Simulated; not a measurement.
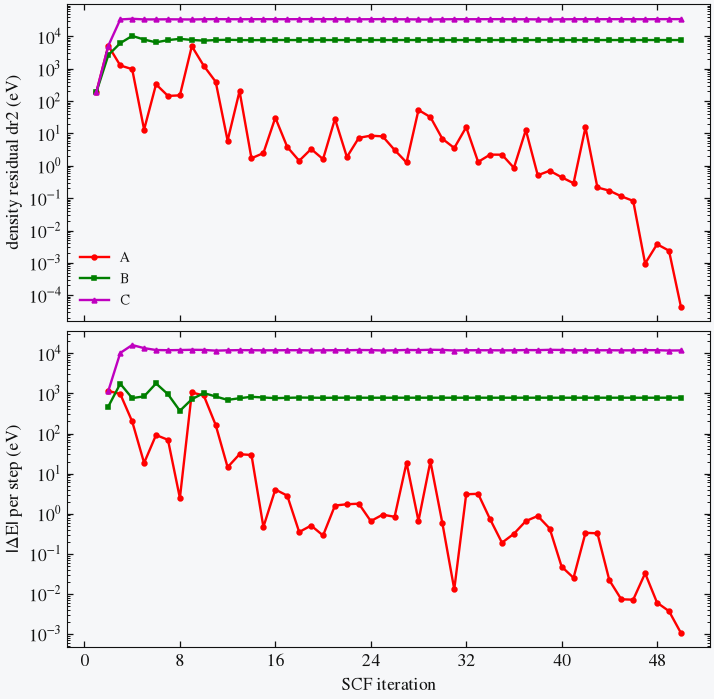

The same cell was run with different SCF settings; each curve is one run.
The run: RbHoSe$_{2}$ (R-3m, 4 atoms in the cell), by DFT, PBE+U, PAW, plane waves, scalar-relativistic; cutoff 420 eV, 5×5×5 k-mesh, Fermi–Dirac smearing of 0.02 eV, collinear spins, U = 5.5 eV on Ho f.
Iteration limit: 50.

A: Broyden, beta 0.9, history 3, no preconditioner
B: linear mixing, beta 0.5, no preconditioner
C: linear mixing, beta 0.9, no preconditioner

Which runs converged, and in how many iterations?

Run A stopped unconverged after 50 (slow but unfinished convergence). Run B stopped unconverged after 50 (the residual grew by about 2 orders of magnitude and ended in a two-step oscillation). Run C stopped unconverged after 50 (the residual grew by about 2 orders of magnitude and ended in a two-step oscillation).

Cost: 3 timed runs behind this (inputs of 4 atoms; all unconverged or failed) lasted 39 s to 7 min of wall time each, on 2 threads of Arm Neoverse V2. The hosts were shared, so the times are rough. The program was a development build.
